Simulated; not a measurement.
# Fermi surface of Ag₃Au in space group I4/mmm

The calculation's input:

```yaml
crystal:
  lattice:
    - [-2.059501, 2.059501, 4.09760052]
    - [2.059501, -2.059501, 4.09760052]
    - [2.059501, 2.059501, -4.09760052]
  atoms:
    - { symbol: Ag, position: [0.75, 0.25, 0.5] }
    - { symbol: Ag, position: [0.25, 0.75, 0.5] }
    - { symbol: Ag, position: [0.5, 0.5, 0.0] }
    - { symbol: Au, position: [0.0, 0.0, 0.0] }
basis:
  ecutwfc: 420
kpoints:
  mp_grid: { grid: [14, 14, 14] }
hamiltonian:
  xc: pbesol
scf:
  occupations: { method: gaussian, width: 0.05 }
output:
  forces: true
  eigenvalues: true
  eigenstates:
    nscf_kmesh: { grid: [24, 24, 24] }
    top_band: c6
    de_dk: true
    localisation: true
  stress: true
checkpoint:
  write: ck
  compress: false
  write_wavefunctions: false
  write_every: 100000
```

Command:

```sh
dft run input.yaml --threads 1 --pin off --max-ram 3072MiB --backend cpu --events-out ev --progress --plain --runs-dir out
```

All numbers here come from an electronic-structure code, DFT PBEsol, scalar-relativistic, plane waves, PAW; levels and slopes on a dense k mesh at the converged density. No spin polarisation. The levels come from a k mesh of 24×24×24 points. Cell and positions as given, without relaxation (residual pressure −5 GPa). The cell comes from a database of computed structures, not from a measurement.

### 1. The sheets

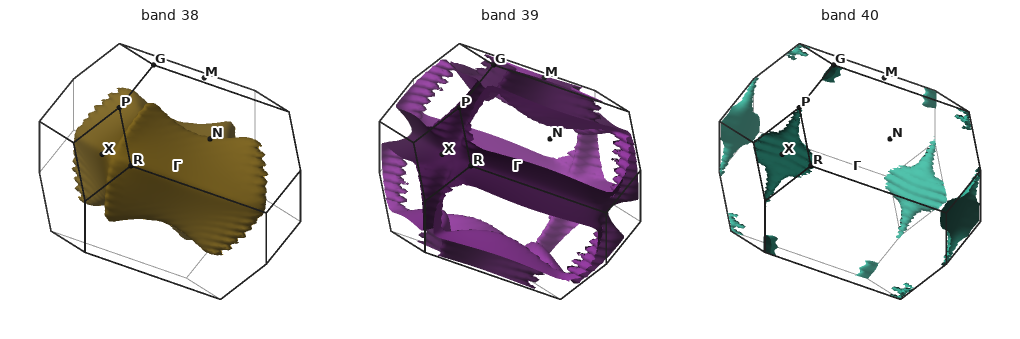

The figure shows the computed Fermi surface of this crystal. Each panel holds one band. The brighter face of a sheet looks towards empty states.

Question: What does each sheet look like, and where are the electron and hole pockets?

Answer: Three bands cross the Fermi level; this is a three-dimensional metal.

Band 38: one hole pocket centred at Γ (26 % of the zone).
Band 39: an open electron network that joins neighbouring zones in all directions (24 % of the zone).
Band 40: one open electron tube parallel to Γ–M.
The shape of the surface of band 40 changes its kind within 0.04 eV of this level, so small parts may appear, vanish, join or separate.

### 2. Weight on the atoms

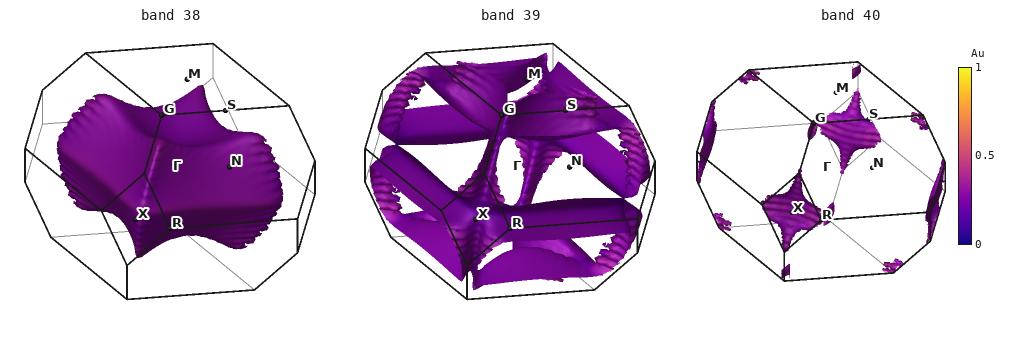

Fermi surface of this crystal, coloured by the weight of the states on Au (Voronoi cells).

Question: On which elements do the states at the Fermi level lie?

Answer: Band 38: Ag (70 %) and Au (30 %). Band 39: Ag (73 %) and Au (27 %). Band 40: Ag (69 %) and Au (31 %).

### 3. Cuts and bands

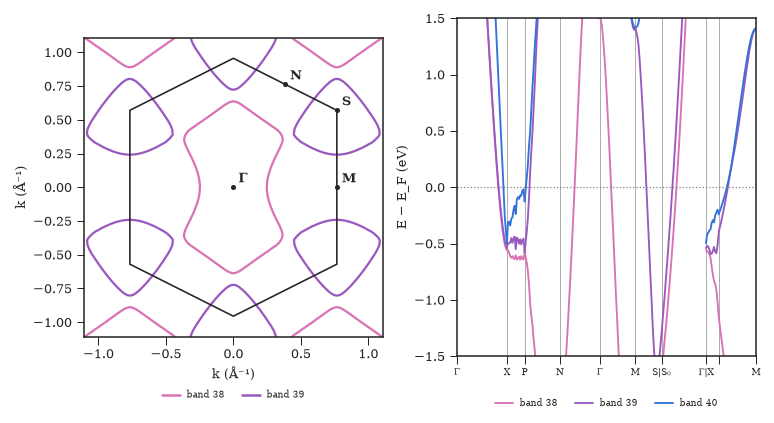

This crystal: cut through the Fermi surface in the plane through Γ, M and N, and the bands that cross the Fermi level.

Question: For each band, read its level at the labelled points (eV from the Fermi level).

Answer:
| band | Γ | M | X | P | N |
| --- | --- | --- | --- | --- | --- |
| band 38 | above | below | −0.56 | −0.58 | below |
| band 39 | above | +1.41 | −0.54 | −0.58 | above |
| band 40 | above | +1.41 | −0.50 | −0.13 | above |

Negative values are filled states; "above" and "below" lie outside the plotted window.

Spin-orbit coupling is left out; with Ag and Au it can split, shift or remove sheets. Necks and pockets thinner than about two mesh steps aren't resolved, so separate pockets may in truth be joined.

Time for the whole run: 2.9 min on 1 thread of Arm Neoverse V2 (shared host), peak memory 1.5 GiB.
